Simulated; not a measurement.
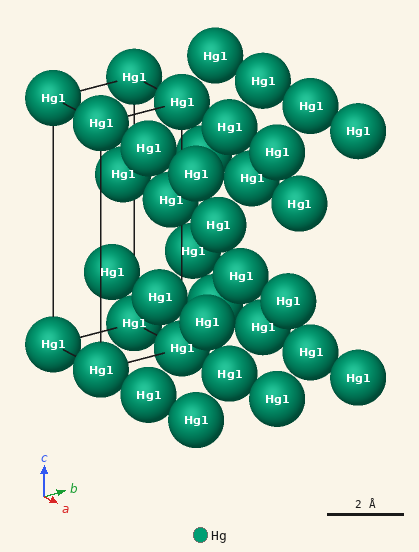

The starting point is a symmetric starting cell of Hg. Style: spheres-only. Shown: the conventional cell (3 times the calculation's cell), repeated 3 × 2 × 1 with one cell outlined, slightly off an axis. Lengths and directions refer to the drawn axes.

These are results of an electronic-structure code, DFT PBE, scalar-relativistic, plane waves, PAW, not measurements. Set-up: plane-wave cutoff 420 eV; k-point mesh 15 × 15 × 15; occupations gaussian; smearing width 0.1 eV; no spin polarisation.

Change: The cell is strained by −0.5 % along c and +2.5 % across it (volume +4.6 %), the atoms keeping their fractional coordinates. No relaxation follows. The starting cell wasn't computed here and needn't be at equilibrium, so the pressure needn't be due to the change alone.

What is the effect?

Answer. The pressure is 4.0 GPa (not all of it need come from the change, since the unchanged cell can be under pressure at this level too). The principal stresses (compression positive) are 4.2 GPa along c and 3.9 GPa across it. All forces vanish by symmetry. Among the bonded contacts that change: Hg–Hg 2.997 → 3.023 Å. The space group stays R-3m (No. 166).

The changed structure in the same view:

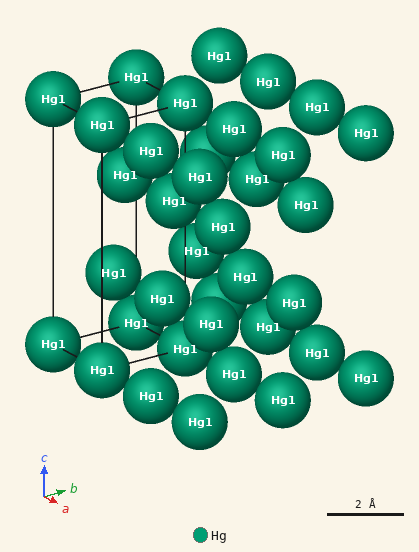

Cost: the PBE single point behind this took 5.6 s of wall time on one thread (processor not recorded). Launch command: `dft run input.yaml --threads 1 --pin off --max-ram 1331MiB --backend cpu --events-out ev --progress --plain --runs-dir out`. The program was a development build.
